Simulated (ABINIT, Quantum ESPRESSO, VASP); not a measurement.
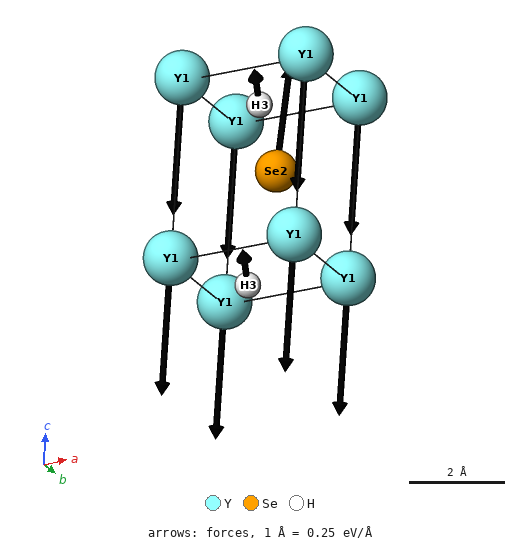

YHSe (3 atoms) with its atoms moved off their places at random, by some hundredths of an ångström. The arrows are the forces from Quantum ESPRESSO (SSSP 1.3 efficiency). The parent cell is a structure listed in the Materials Project. It needn't be the stable form of this composition.

```
Y Se H
1.0
     3.84093    0.00000    0.00000
    -1.92047    3.32634    0.00000
     0.00000    0.00000    3.91555
Y Se H
1 1 1
Direct
  0.00076 0.98959 0.01589
  0.66298 0.32891 0.49321
  0.33237 0.66637 0.98697
```

The same cell was run in three programs or potential sets. Alike in all runs: functional PBE; k mesh 8 × 8 × 7 on the run's cell of 3 atoms; occupations fermi-dirac, width 0.05 eV; no spin polarisation; no spin-orbit coupling. The table gives the size of the force on each atom, with the net force on the cell removed.

```tsv
program	force on Y1 (eV/Å)	force on Se2 (eV/Å)	force on H3 (eV/Å)
Quantum ESPRESSO (SSSP 1.3 efficiency)	0.611	0.460	0.178
VASP (PBE potentials, release 64 Y_sv, Se, H)	0.612	0.460	0.179
ABINIT (JTH PAW PBE v2.0)	?	?	?
```

Estimate the row of ABINIT (JTH PAW PBE v2.0).

0.609 eV/Å on Y1, 0.458 eV/Å on Se2 and 0.178 eV/Å on H3. The medians of the other rows are 0.612, 0.460, 0.179 eV/Å.

How well do the programs agree?

The force on Y1, the largest, spans 0.609 to 0.612 eV/Å. All rows lie within 0.002 eV/Å of the median force vectors. With one functional throughout, the spread comes from potentials, basis sets and numerical settings. Deviations count direction as well as size.

Wall time of the runs with 3 atoms in the input: PBE single point in Quantum ESPRESSO, 2 min on one thread of Arm Neoverse V2. Each time covers all that its run computed. The hosts were shared with other jobs. Quantum ESPRESSO was version 7.5.
